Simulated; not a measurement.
```
CELL_PARAMETERS angstrom
3.42266 0.00000 0.00000
-1.71133 2.96411 0.00000
0.00000 0.00000 19.90913
ATOMIC_POSITIONS crystal
Ag 0.66667 0.33333 0.17957
Ag 0.33333 0.66667 0.51290
Ag 0.00000 0.00000 0.84623
Cr 0.66667 0.33333 0.33241
Cr 0.33333 0.66667 0.66574
Cr 0.00000 0.00000 0.99907
S 0.00000 0.00000 0.26548
S 0.66667 0.33333 0.59881
S 0.33333 0.66667 0.93215
S 0.66667 0.33333 0.06115
S 0.33333 0.66667 0.39448
S 0.00000 0.00000 0.72781
```

Space group R3m; spin-polarised.

Method: Kohn-Sham DFT of a periodic cell, PBEsol with D3(BJ), built-in PAW.

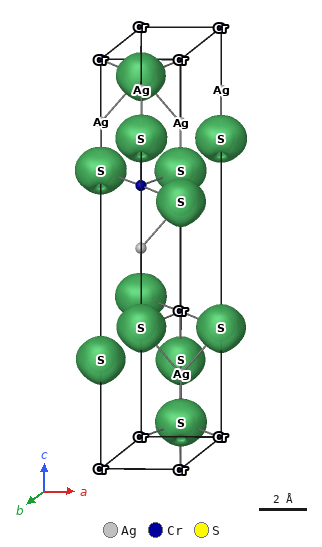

CrAgS$_{2}$. Isosurface of the ELF at 0.75 (green), seen at an oblique angle. Core shells and regions of very low density are left out. Sticks mark near contacts.

Question: Where are the electrons localised?

Answer: The surface consists of six regions wrapped around S (the valence shell of each), counted in one cell of 12 atoms. Regions shared between cells count once. Profiles from the grid: Cr–S (2.33 Å): the ELF peaks at about 0.90 in the valence shell of S, 0.8 Å from its nucleus, and is about 0.55 at the midpoint. Ag–S (2.36 Å): the ELF peaks at about 0.85 in the valence shell of S, 0.8 Å from its nucleus, and is about 0.30 at the midpoint.

Run time: the PBEsol+D3(BJ) cell relaxation behind this (4 atoms in its input) took 48 s (wall time) on 2 threads of Intel Xeon 6975P-C (Granite Rapids), with a peak memory of 0.69 GiB. The command was `dft run input.yaml --threads 2 --pin off --max-ram 5632MiB --backend cpu --events-out ev --progress --plain --runs-dir out`. The host was shared, so the time is rough. The program was a development build.
